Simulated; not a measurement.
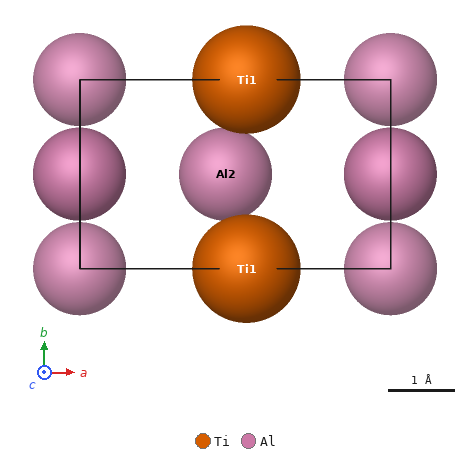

Fig. 1: The structure as given in the input (spheres-only view of the cell of the calculation, set on other vectors, along the c axis; atoms are numbered from 1 in the order of the input).

## Two runs on TiAl$_{3}$

System: TiAl$_{3}$ (Pm, 4 atoms in the cell).
Method of run 1: DFT PBE, scalar-relativistic, plane waves, PAW, no spin polarisation.

The structure derives from a Materials Project entry. Text and figures count atoms from 1; the logs count them from 0 in places.

**Input file, run 1**
```yaml
crystal:
  lattice:
    - [2.8967829045, 0.0, 0.0]
    - [0.0, 4.7642628107, 0.09362528]
    - [0.0, 0.09801484, 4.9933170164]
  atoms:
    - { symbol: Ti, position: [0.0, 0.5351163577, 0.1394395431] }
    - { symbol: Al, position: [0.5, 0.4680635167, 0.6694614201] }
    - { symbol: Al, position: [0.5, -0.0018989121, 0.3245347429] }
    - { symbol: Al, position: [0.0, -0.0012809624, 0.8665632939] }
basis:
  ecutwfc: 420
kpoints:
  mp_grid: { grid: [14, 10, 10] }
hamiltonian:
  xc: pbe
scf:
  occupations: { method: gaussian, width: 0.1 }
output:
  forces: true
  stress: true
  eigenvalues: true
```

Launched with:
```bash
dft run input.yaml --threads 1 --pin off --max-ram 1331MiB --backend cpu --events-out ev --progress --plain --runs-dir out
```

Hardware: 1 thread of an x86-64 CPU, shared host.

**Output, shortened to warnings, some set-up lines, iterations and results (run 1)**
```
Basis set: ecut = 420 eV, 1355 PW (Γ), exchange–correlation on 40×64×72 points (8 copies of the dense FFT grid, shifted against one another)
Symmetry: 2 space group operations
k-points: 416 of 1400 (time reversal used)
Initial density: superposition of atomic densities (neutral atoms: chi_scale 0, normalization atom), corrected by the library's trained network
[...]
SCF iter   1: F=—  HF=-4112.768519 eV  |F-HF|=—  |Δ(HF+E_count)|=         —  Δρ=3.24e-3  dr2=1.58e-2  ethr=1.77e-3  ⟨swp⟩=5.7  Hψ=36779  notcnv=0
SCF iter   2: F=—  HF=-4112.766332 eV  |F-HF|=—  |Δ(HF+E_count)|=   2.19e-3  Δρ=1.86e-3  dr2=5.35e-3  ethr=7.52e-5  ⟨swp⟩=1.0  Hψ=9568  notcnv=0
SCF iter   3: F=—  HF=-4112.765314 eV  |F-HF|=—  |Δ(HF+E_count)|=   1.02e-3  Δρ=2.62e-4  dr2=7.72e-5  ethr=2.55e-5  ⟨swp⟩=2.1  Hψ=8284  notcnv=0
SCF iter   4: F=—  HF=-4112.765399 eV  |F-HF|=—  |Δ(HF+E_count)|=   8.57e-5  Δρ=7.67e-5  dr2=4.50e-6  ethr=3.68e-7  ⟨swp⟩=2.2  Hψ=8219  notcnv=0
SCF iter   5: F=—  HF=-4112.765398 eV  |F-HF|=—  |Δ(HF+E_count)|=   9.97e-7  Δρ=1.57e-5  dr2=2.10e-7  ethr=2.14e-8  ⟨swp⟩=2.6  Hψ=9569  notcnv=0
SCF iter   6: F=-4112.765398 eV  HF=-4112.765398 eV  |F-HF|=8.65e-9  |Δ(HF+E_count)|=   4.02e-8  Δρ=4.01e-6  dr2=1.34e-8  ethr=4.76e-10  ⟨swp⟩=5.1  Hψ=24059  notcnv=0
SCF 1 converged in 6 iterations: F = -4112.765398 eV  dr2 = 1.34e-8
SCF converged after 6 iterations
Free energy (F): -4112.765398 eV
Harris-Foulkes:  -4112.765398 eV  (|F-HF|=8.65e-9)
Internal energy: -4112.749572 eV  (E = F + TS)
E sigma→0 (E₀):  -4112.757485 eV
Entropy (-TS):   -0.015826 eV (-3.956 meV/atom)
Fermi energy:    8.685624 eV
--- Per-component energies (eV) ---
  E_band       = -170.230326
  E_kinetic    = 339.489005
  E_local      = -1335.112015  (includes V_loc(G=0)·N_el)
  E_nonlocal   = 40.013607
  E_hartree    = 587.958591
  E_xc         = -216.047575
  E_vxc        = -207.986138  (∫ρ·V_xc dr)
  E_paw        = -2450.140575  (= ΣΔE_a)
  E_vpaw       = -182.555002  (= ΣTr[D̂ρ^β])
  E_aug_tail   = 0.000114  (compensation charges beyond the density's cutoff)
  E_ewald      = -1078.910723
  E_smearing   = -0.015826  (= −TS)
  E_closure    = -0.000000  (closes the sum)
  Σ components = -4112.765398   (vs F -4112.765398, Δ=0.00e0)
--- Forces (eV/Å), atoms counted from 1 ---
  atom   1  Ti     0.00000000    -1.28677300     1.13308062
  atom   2  Al     0.00000000     0.42354296    -0.55943470
  atom   3  Al     0.00000000     0.41101200     0.60877570
  atom   4  Al     0.00000000     0.45224190    -1.18245143
  max |Σ_I F_I| component: 2.98e-5 eV/Å
--- Stress (GPa, compression-positive) ---
       -5.266592       0.000000       0.000000
        0.000000      -0.596243      -3.800183
        0.000000      -3.800183      -1.339807
  P = ⅓ Tr σ = -2.4009 GPa (-24.009 kbar)
```

For run 2 the input was changed thus:
```diff
-    - [2.8967829045, 0.0, 0.0]
-    - [0.0, 4.7642628107, 0.09362528]
-    - [0.0, 0.09801484, 4.9933170164]
+    - [2.8494454889, 0.0057077508, -0.05679354]
+    - [0.0094093406, 4.6575768042, 0.0173206768]
+    - [-0.09801484, 0.0181327454, 4.850803439]
-    - { symbol: Ti, position: [0.0, 0.5351163577, 0.1394395431] }
-    - { symbol: Al, position: [0.5, 0.4680635167, 0.6694614201] }
-    - { symbol: Al, position: [0.5, -0.0018989121, 0.3245347429] }
-    - { symbol: Al, position: [0.0, -0.0012809624, 0.8665632939] }
+    - { symbol: Ti, position: [0.0025002844, 0.5011599431, 0.1846192902] }
+    - { symbol: Al, position: [0.5016234241, 0.488879072, 0.6511775186] }
+    - { symbol: Al, position: [0.5282320841, 0.0149639072, 0.3229009682] }
+    - { symbol: Al, position: [-0.0323522711, -0.0050029223, 0.8413012229] }
-  mp_grid: { grid: [14, 10, 10] }
+  mp_grid: { grid: [12, 8, 8] }
+  populations: true
```

Predict how the results change.

With the same functional and potentials, run 2 lies 41.9 meV per atom lower (other lines of the input change too). The pressure goes from −2.40 to 2.44 GPa. The largest force goes from 1.715 to 1.289 eV/Å. The volume per atom goes from 17.22 to 16.09 Å³. The number of SCF iterations is the same. The irreducible k-points go from 416 to 388. The plane waves at Γ go from 1355 to 1257.

**Output, shortened to warnings, some set-up lines, iterations and results (run 2)**
```
Basis set: ecut = 420 eV, 1257 PW (Γ), exchange–correlation on 40×64×72 points (8 copies of the dense FFT grid, shifted against one another)
Symmetry: 1 space group operations
k-points: 388 of 768 (time reversal used)
Initial density: superposition of atomic densities (neutral atoms: chi_scale 0, normalization atom), corrected by the library's trained network
[...]
SCF iter   1: F=—  HF=-4112.935619 eV  |F-HF|=—  |Δ(HF+E_count)|=         —  Δρ=3.25e-3  dr2=1.15e-2  ethr=1.77e-3  ⟨swp⟩=5.6  Hψ=34006  notcnv=0
SCF iter   2: F=—  HF=-4112.933740 eV  |F-HF|=—  |Δ(HF+E_count)|=   1.88e-3  Δρ=1.85e-3  dr2=4.02e-3  ethr=5.50e-5  ⟨swp⟩=1.0  Hψ=8924  notcnv=0
SCF iter   3: F=—  HF=-4112.932871 eV  |F-HF|=—  |Δ(HF+E_count)|=   8.69e-4  Δρ=2.46e-4  dr2=5.66e-5  ethr=1.92e-5  ⟨swp⟩=2.1  Hψ=7734  notcnv=0
SCF iter   4: F=—  HF=-4112.932836 eV  |F-HF|=—  |Δ(HF+E_count)|=   3.49e-5  Δρ=6.15e-5  dr2=2.55e-6  ethr=2.70e-7  ⟨swp⟩=2.3  Hψ=8143  notcnv=0
SCF iter   5: F=—  HF=-4112.932836 eV  |F-HF|=—  |Δ(HF+E_count)|=   5.74e-7  Δρ=1.49e-5  dr2=1.84e-7  ethr=1.21e-8  ⟨swp⟩=2.1  Hψ=8403  notcnv=0
SCF iter   6: F=-4112.932836 eV  HF=-4112.932836 eV  |F-HF|=2.83e-9  |Δ(HF+E_count)|=   5.07e-8  Δρ=2.82e-6  dr2=4.52e-9  ethr=4.76e-10  ⟨swp⟩=4.8  Hψ=21899  notcnv=0
SCF 1 converged in 6 iterations: F = -4112.932836 eV  dr2 = 4.52e-9
SCF converged after 6 iterations
Free energy (F): -4112.932836 eV
Harris-Foulkes:  -4112.932836 eV  (|F-HF|=2.83e-9)
Internal energy: -4112.918651 eV  (E = F + TS)
E sigma→0 (E₀):  -4112.925743 eV
Entropy (-TS):   -0.014184 eV (-3.546 meV/atom)
Fermi energy:    9.501120 eV
--- Per-component energies (eV) ---
  E_band       = -154.448411
  E_kinetic    = 343.519948
  E_local      = -1289.971340  (includes V_loc(G=0)·N_el)
  E_nonlocal   = 40.276131
  E_hartree    = 572.501711
  E_xc         = -217.787841
  E_vxc        = -210.285012  (∫ρ·V_xc dr)
  E_paw        = -2450.557014  (= ΣΔE_a)
  E_vpaw       = -182.993211  (= ΣTr[D̂ρ^β])
  E_aug_tail   = 0.000117  (compensation charges beyond the density's cutoff)
  E_ewald      = -1110.900363
  E_smearing   = -0.014184  (= −TS)
  E_closure    = 0.000000  (closes the sum)
  Σ components = -4112.932836   (vs F -4112.932836, Δ=0.00e0)
--- Forces (eV/Å), atoms counted from 1 ---
  atom   1  Ti    -0.01316957     0.34603634    -1.24131503
  atom   2  Al     0.05252136     0.31518777     1.12063286
  atom   3  Al    -0.33644705    -0.59196331     0.28579770
  atom   4  Al     0.29709364    -0.06925900    -0.16512055
  max |Σ_I F_I| component: 5.01e-6 eV/Å
--- Stress (GPa, compression-positive) ---
        0.062575      -0.411371       3.381587
       -0.411371       2.234578      -0.532350
        3.381588      -0.532350       5.021992
  P = ⅓ Tr σ = 2.4397 GPa (24.397 kbar)
--- Löwdin populations: 4 sites ---
  site symbol       q [e]
     0     Ti     11.5090
     1     Al      3.1589
     2     Al      3.1521
     3     Al      3.0014
  spilling = 0.008505 (of n_electrons = 21.000000)
```

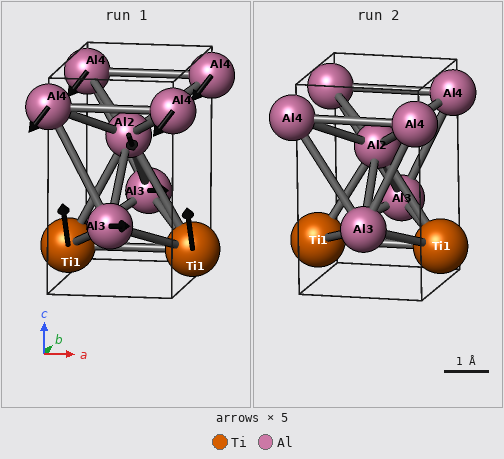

Fig. 2: The two input geometries at one scale (ball-and-stick view of the cell of the calculation, seen slightly off an axis). The black arrows on the first give the shifts of the atoms relative to the cell, with their mean removed, magnified 5 times. The largest move relative to the cell is that of Ti1, 0.27 Å. By element the largest moves are Ti 0.27 Å, Al 0.15 Å. (The mean shift of all atoms is removed.) The volume changes by −6.6 %, with a 2.897 → 2.850 Å (−1.6 %), b 4.765 → 4.658 Å (−2.3 %), c 4.994 → 4.852 Å (−2.9 %), α 87.7° → 89.6°, β 90.0° → 92.3°, γ 90.0° → 89.8°. Among the contacts that change: Ti1–Al2 3.023 → 2.625 Å, Ti1–Al3 3.052 → 2.735 Å, Al3–Al4 3.070 → 2.765 Å, Ti1–Al4 2.550 → 2.829 Å.

**The two runs side by side**

| quantity | run 1 | run 2 |
| --- | --- | --- |
| outcome | converged | converged |
| free energy per atom (eV) | −1028.1913 | −1028.2332 |
| energy per atom, smearing taken to zero (eV) | −1028.1894 | −1028.2314 |
| gap on the mesh (eV) | 0.00 | 0.00 |
| pressure (GPa) | −2.40 | 2.44 |
| volume per atom (Å³) | 17.22 | 16.09 |
| largest force (eV/Å) | 1.715 | 1.289 |
| SCF iterations | 6 | 6 |
| irreducible k-points | 416 | 388 |
| plane waves at Γ | 1355 | 1257 |
| wall time (shared host) | 35 s | 44 s |
